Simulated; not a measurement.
Given this structure:

```cif
data_structure
_symmetry_space_group_name_H-M 'R 3 m :H'
_symmetry_Int_Tables_number 160
_cell_length_a 3.0017
_cell_length_b 3.0017
_cell_length_c 17.3001
_cell_angle_alpha 90.000
_cell_angle_beta 90.000
_cell_angle_gamma 120.000
_cell_volume 134.99
loop_
_atom_site_label
_atom_site_type_symbol
_atom_site_symmetry_multiplicity
_atom_site_Wyckoff_symbol
_atom_site_fract_x
_atom_site_fract_y
_atom_site_fract_z
_atom_site_occupancy
Al1 Al 3 a 0.00000 0.00000 0.19294 1
Al2 Al 3 a 0.66667 0.33333 0.02659 1
O1 O 3 a 0.00000 0.00000 0.02817 1
O2 O 3 a 0.33333 0.66667 0.24879 1
O3 O 3 a 0.66667 0.33333 0.13984 1
```

Say what kind of structure these coordinates give.

The material is Al2O3. It belongs to space group R3m (No. 160) and has a rhombohedral (trigonal R) lattice. With Z = 3, the cell contains 6 Al, 9 O. Al takes two kinds of site: 3a with six O in a distorted octahedral arrangement at 1.96 to 1.98 Å; 3a with five O in a distorted trigonal bipyramidal arrangement at 1.73 to 1.96 Å. O takes three kinds of site: 3a with three Al in a trigonal planar arrangement at 1.73 Å; 3a with four Al in a distorted tetrahedral arrangement at 1.92 to 1.98 Å; 3a with four Al in a distorted tetrahedral arrangement at 1.96 Å. The bonds build a three-dimensional framework.

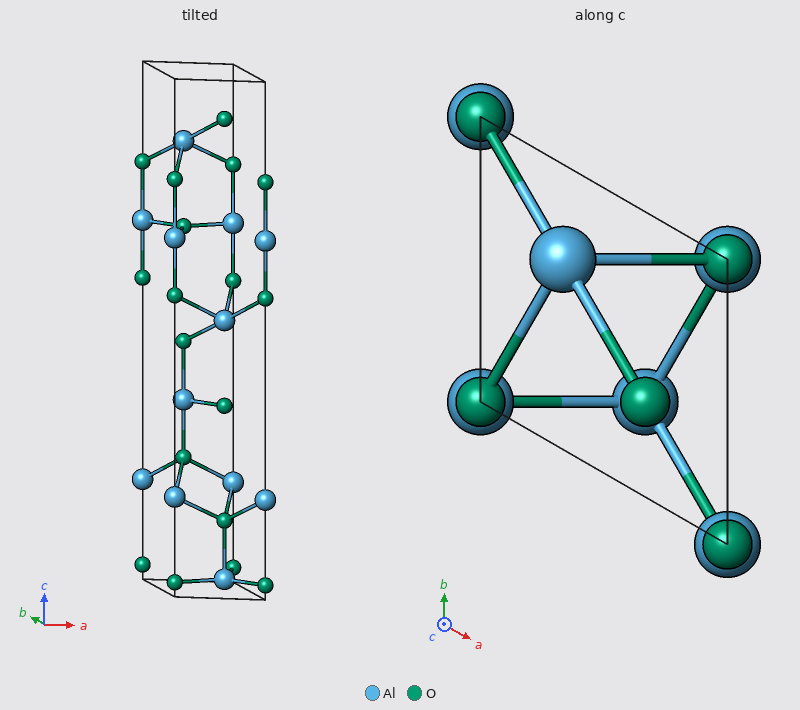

The image is a ball-and-stick drawing of a crystal, viewed slightly off an axis and along the c axis. The wireframe shows the conventional unit cell. Colours: aluminium blue, oxygen teal.

The structure comes from a structure listed in the Materials Project. Earlier steps of the study may have refined or changed the cell and positions. A calculation with the program used it as input.

Time and hardware: a run of the LDA single point behind this (5 atoms in its input) took 23 s of wall time on one thread of Intel Xeon at 2.5 GHz (Skylake/Cascade Lake), with a peak memory of 0.43 GiB. Launch command: `dft run input.yaml --threads 1 --pin off --max-ram 2560MiB --backend cpu --events-out ev --progress --plain --runs-dir out`. The host was shared, so the time is rough. The program was a development build.
